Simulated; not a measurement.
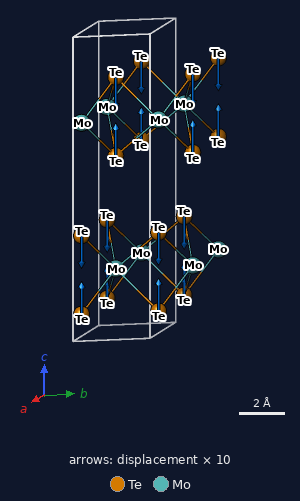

A relaxation of crystalline Te2Mo (set up in P6_3/mmc). The starting structure is drawn; blue arrows show the displacements (the part carried along by the change of the cell is left out), magnified 10 times.

The picture is a ball-and-stick view of the cell of the calculation, repeated 2 × 2 × 1 with one cell outlined, seen slightly off an axis.

Level of theory: DFT PBE, scalar-relativistic, plane waves, PAW. Settings: plane-wave cutoff 420 eV; k-point mesh 12 × 12 × 2; occupations gaussian; smearing width 0.02 eV; no spin polarisation; cell and atoms relaxed; force threshold 0.01 eV/Å; at most 80 steps.

Question: Describe the change and its energy.

Answer: The largest moves relative to the cell, 0.15 Å, are those of Te atoms. Mo stays in place. Cell: a = b 3.518 → 3.557 Å (+1.1 %), c 13.974 → 15.212 Å (+8.9 %). Volume +11.3 %. Near-neighbour distances that change, for instance: Mo–Te 2.716 → 2.736 Å. The space group stays P6_3/mmc (No. 194). After 5 accepted moves (7 points after the start) the energy has fallen by 14.7 meV per atom. Largest force component: 0.17 eV/Å at the start, 0.00043 eV/Å at the end. Pressure: 2.93 GPa at the start and 0.02 GPa at the end. The line search rejected the trial step at point 1 of the run, counted from 0. At 1 point the geometry stayed and the basis and grid were re-selected for the new cell (energy shift of 0.6 meV per atom at most each time). The run took 2.6 min on 1 thread of Arm Neoverse V2 (shared host), peak memory 0.56 GiB.

Limits of the set-up: without a dispersion correction the spacing of layers or molecules that only dispersion holds together is unreliable.
